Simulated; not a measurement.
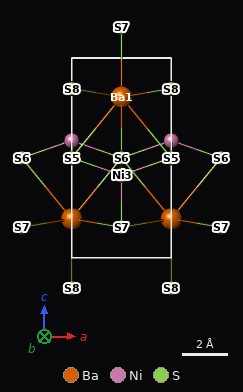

A crystal of BaNiS₂ (set up in P4/nmm), before the relaxation. A ball-and-stick model of the cell of the calculation, seen along the b axis.

Case: the database's cell, atoms relaxed.

Level of theory: DFT PBEsol, scalar-relativistic, plane waves, PAW.

Input file:
```yaml
crystal:
  lattice:
    - [4.43, 0.0, 0.0]
    - [0.0, 4.43, 0.0]
    - [0.0, 0.0, 8.893]
  atoms:
    - { symbol: Ba, position: [0.5, 0.0, 0.8048] }
    - { symbol: Ba, position: [0.0, 0.5, 0.1952] }
    - { symbol: Ni, position: [0.5, 0.0, 0.4135] }
    - { symbol: Ni, position: [0.0, 0.5, 0.5865] }
    - { symbol: S, position: [0.0, 0.0, 0.5] }
    - { symbol: S, position: [0.5, 0.5, 0.5] }
    - { symbol: S, position: [0.5, 0.0, 0.1528] }
    - { symbol: S, position: [0.0, 0.5, 0.8472] }
basis:
  ecutwfc: 420
kpoints:
  mp_grid: { grid: [8, 8, 4] }
hamiltonian:
  xc: pbesol
scf:
  occupations: { method: gaussian, width: 0.1 }
output:
  forces: true
  stress: true
  eigenvalues: true
relax:
  adjacent_minimum: "off"
  f_tol: 0.01
  max_steps: 40
```

Launched with:
```bash
dft run input.yaml --threads 2 --pin off --max-ram 5120MiB --backend cpu --events-out ev --progress --plain --runs-dir out
```

Predict the outcome.

Answer. After 4 geometry steps the energy has fallen by 31.4 meV per cell of the calculation. The largest force component goes from 0.4 to 0.00087 eV/Å. The largest moves, 0.065 Å, are those of S7 and S8. S7 goes along +c. Largest moves by element: S 0.065 Å, Ba 0.039 Å, Ni 0.024 Å. The lattice vectors keep their values. Some distances before and after: Ba1–S7 3.095 → 3.199 Å, Ni3–S7 2.318 → 2.277 Å, Ba1–S5 3.501 → 3.470 Å, Ni3–S5 2.345 → 2.337 Å. The space group stays P4/nmm (No. 129).

History of the run:

| step | E − E(0), meV/atom | largest force component, eV/Å |
| --- | --- | --- |
| 0 | 0.00 | 0.4015 |
| 1 | -3.71 | 0.1023 |
| 2 | -3.88 | 0.0574 |
| 3 | -3.92 | 0.0113 |
| 4 | -3.93 | 0.0009 |

After the run, drawn alike:

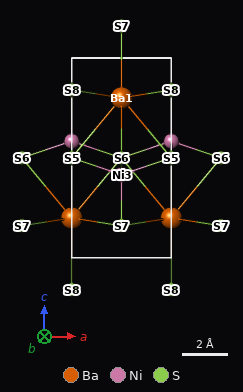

Limits of the set-up: an element that often carries a moment was run without spin polarisation.

Time and hardware: the PBEsol relaxation behind this (8 atoms in its input) took 67 s of wall time on 2 threads of Arm Neoverse V1, with a peak memory of 0.63 GiB. The host was shared, so the time is rough. The program was a development build.
